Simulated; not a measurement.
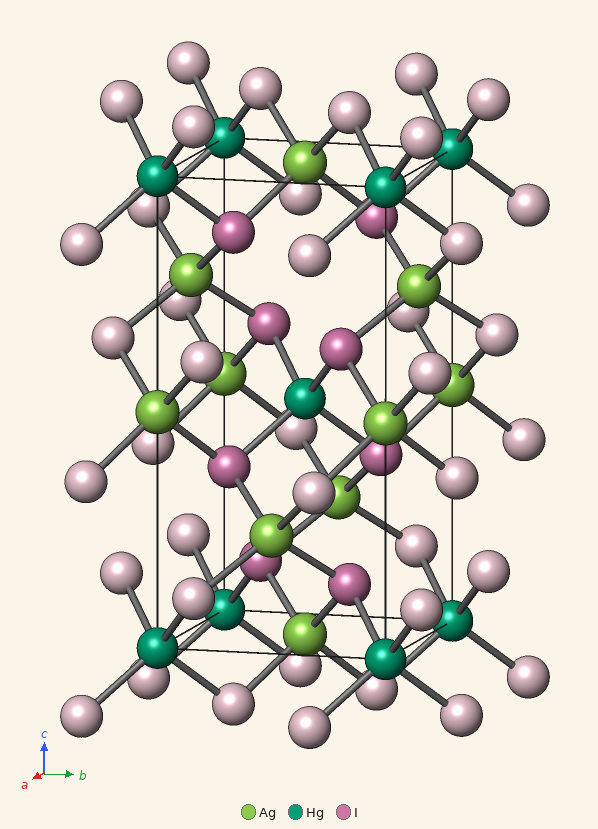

The image is a ball-and-stick drawing of a crystal, viewed slightly off an axis. Thin lines show the conventional unit cell, with boundary atoms drawn in all their periodic places. Every bond is drawn to its end, so some atoms lie outside the box, in fainter colours.

Ag₂HgI₄, space group I-4 (No. 82), a = 6.427 Å, b = 6.427 Å, c = 12.948 Å, α = 90.00°, β = 90.00°, γ = 90.00°. Provenance: a structure as deposited in the Crystallography Open Database. Earlier steps of the study may have refined or changed the cell and positions. The program was used for an electronic-structure calculation on it.

This one geometry was computed with an electronic-structure code (DFT, plane waves, PAW) at five levels of theory: HSE06, PBE0, PBE with spin-orbit coupling, PBE and r2SCAN. It was relaxed beforehand with r2SCAN.

How does the band gap change with the level of theory?

PBE with spin-orbit coupling: a gap of 1.00 eV, direct; PBE: a gap of 1.24 eV, direct; r2SCAN: a gap of 1.59 eV, direct; HSE06: a gap of 2.22 eV, direct; PBE0: a gap of 2.88 eV, direct.

Collect the results in a table.

| level | cutoff (eV) | k-mesh of the run's cell | gap (eV) | pressure (GPa) |
| --- | --- | --- | --- | --- |
| HSE06 | 420 | 4×4×4 | 2.22 | 0.3 |
| PBE0 | 420 | 4×4×4 | 2.88 | 0.2 |
| PBE with spin-orbit coupling | 420 | 6×6×6 | 1.00 | 0.7 |
| PBE | 420 | 6×6×6 | 1.24 | 0.8 |
| r2SCAN | 500 | 6×6×6 | 1.59 | 0.0 |

Gaps are taken on the k-mesh or band path of each run.

Timing: 5 timed runs behind this (inputs of 7 atoms) took 12 s to 2.3 min of wall time each (median 59 s), on 2 threads of AMD EPYC 7R13 (Zen 3), plus one NVIDIA H100 GPU for 3 of the runs. Among them: PBE band structure, 54 s on 2 threads; PBE0 single point, 2.3 min on one NVIDIA H100 GPU, with 2 threads. The times give a sense of scale, and aren't a controlled comparison. The hosts were shared with other jobs. The program was a development build.
